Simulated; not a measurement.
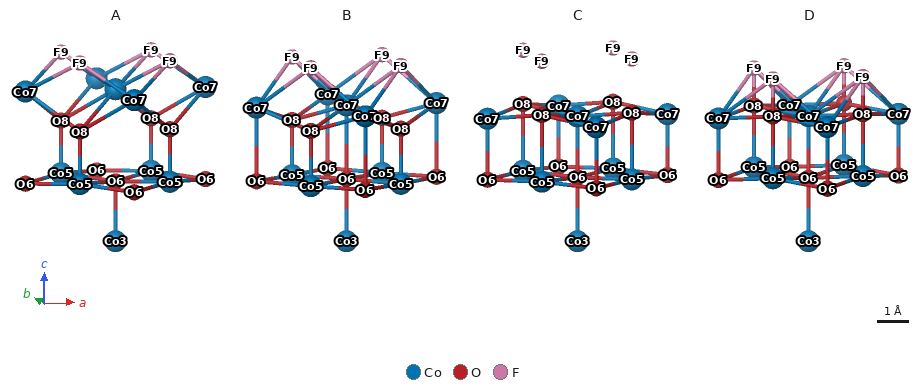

4 geometries from one constrained relaxation of a slab of composition Co$_{4}$O$_{4}$F (cut from the I4/mmm phase), in shuffled order. The picture is a ball-and-stick view of the atoms within 4.2 Å of the atom that moves most (axes of the 2 × 3 repeat of the cell, outlined in the plane, without the vacuum), seen slightly off an axis.

Case: F put at a top O site. The slab is the (0 0 1) face of CoO with F on it. 4 atoms are held fixed.

Method: DFT PBE, scalar-relativistic, plane waves, PAW. (plane-wave cutoff 420 eV; k-point mesh 10 × 10 × 1; occupations gaussian; smearing width 0.1 eV; collinear spin; dipole correction; atoms relaxed in a fixed cell; force threshold 0.03 eV/Å; at most 70 steps)

Q: Order the frames from highest to lowest energy.

A: D, C, B, A. They are steps 0, 3, 6, 13, at +4.907 eV per cell of the calculation, +1.619 eV per cell of the calculation, +0.392 eV per cell of the calculation relative to the last. Over 11 accepted moves (13 points after the start) the energy falls by 4.907 eV per cell of the calculation. The largest force component goes from 15 to 0.02 eV/Å. The line search rejected the trial step at point 8 of the run, counted from 0. 1 step only repeated the SCF at the same geometry. The atom that moves furthest is Co7 (0.89 Å along the normal (+c)). Largest moves by element: Co 0.89 Å, F 0.53 Å, O 0.50 Å. The lattice vectors keep their values. Some distances before and after: O8–F9 1.240 → 2.263 Å, O6–Co7 2.035 → 3.045 Å, Co5–O8 2.041 → 1.737 Å, Co7–O8 2.143 → 2.437 Å. Bonds break, among them: O6–Co7 (2.04 → 3.04 Å), O8–F9 (1.24 → 2.26 Å). Bond angles that change, for instance: Co5–O6–Co5 169.1° → 173.1°. The program noted that the starting moments weren't kept. The run may lie on a higher electronic state than the lowest, so the end point isn't shown to be the ground-state structure.

Limits of the set-up: the periodic images lie only 3.0 Å apart, so the values are limited by the cell's size.

Run time: the PBE relaxation behind this (9 atoms in its input) took 15 min of wall time on 2 threads of Arm Neoverse V1, with a peak memory of 0.88 GiB. The command was `dft run input.yaml --threads 2 --pin off --max-ram 5120MiB --backend cpu --events-out ev --progress --plain --runs-dir out`. The host was shared, and the program was a development build.
